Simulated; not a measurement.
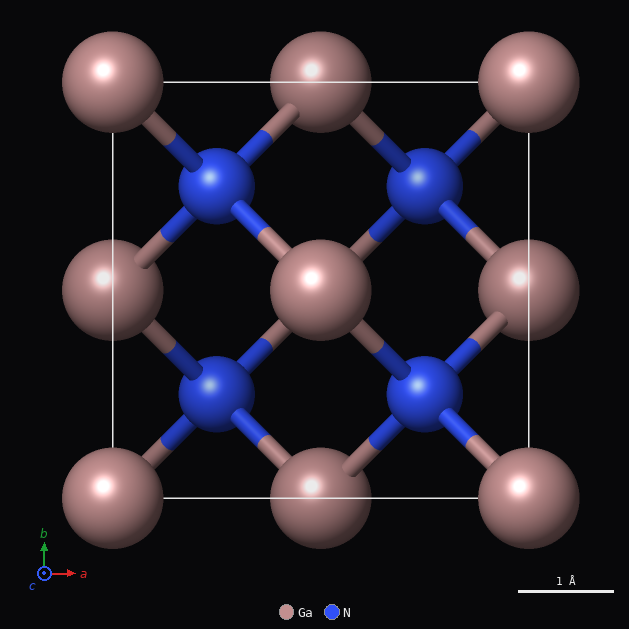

We look at a ball-and-stick model of the crystal along the c axis. The parallelepiped is the conventional unit cell.

Lattice: a = 4.41 Å, b = 4.41 Å, c = 4.41 Å, α = 90.00°, β = 90.00°, γ = 90.00°.

Bonding distances used: Ga–N up to 2.40 Å (cut-off distances).

The composition is GaN.

Which Bravais lattice does it have?

Answer. Face-centred cubic.

To which atoms is each N bonded?

Answer. Each N has four Ga in a tetrahedral arrangement at about 1.9 Å.

What kind of network do the bonds form?

Answer. The bonds build a three-dimensional framework.

It goes back to a structure listed in the Materials Project. The cell was then strained or its atoms displaced on purpose. The program was used for an electronic-structure calculation on it.

Cost: the PBE phonon run behind this took 48 s (wall time) on one thread of Arm Neoverse V2, with a peak memory of 0.51 GiB. The host was shared, so the time is rough. The program was a development build.
